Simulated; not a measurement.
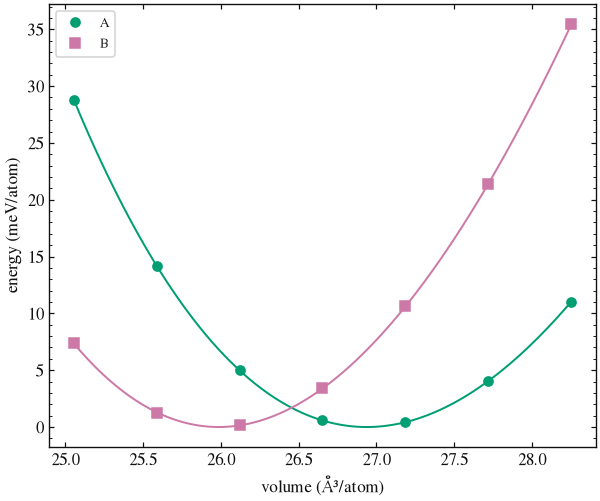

The figure compares two calculations of the energy against volume, each curve from its own zero. The first is for Sb, space group P6_3/mmc (No. 194).

The cell holds 2 atoms.

How it was computed, with an electronic-structure code: plane-wave DFT, no spin polarisation; energies at scaled volumes of the given cell, shape and fractions fixed, counted from the fit's minimum, third-order Birch-Murnaghan fit. Level: PBEsol.

k mesh 9×9×5; occupations Fermi–Dirac; smearing width 0.05 eV; potentials built-in PAW; wave cutoff 420 eV; density cutoff 1680 eV.

In the second, the level changes from PBEsol to r2SCAN. The second calculation uses wave cutoff 500.0 eV.

**Which of A and B is the second calculation, and what did the change do?**

A. The equilibrium volume rises from 25.99 to 26.94 Å³/atom (+3.7 %) and the bulk modulus falls from 66.3 to 60.6 GPa (−8.6 %).

For both, limits of the calculation: shape and atomic fractions are frozen while scaling, which makes layered, chain and framework solids too stiff.

V0 and the bulk modulus come from third-order Birch–Murnaghan fits.

Timing: 16 timed runs behind this (inputs of 2 atoms) took 1.3 to 31 s of wall time each (median 3.7 s), on 2 threads of Arm Neoverse V1. For example: PBEsol single point (7 runs), 1.3 to 3.3 s each; r2SCAN equation of state, 31 s. This isn't a like-for-like benchmark. The hosts were shared with other jobs. The program was a development build.
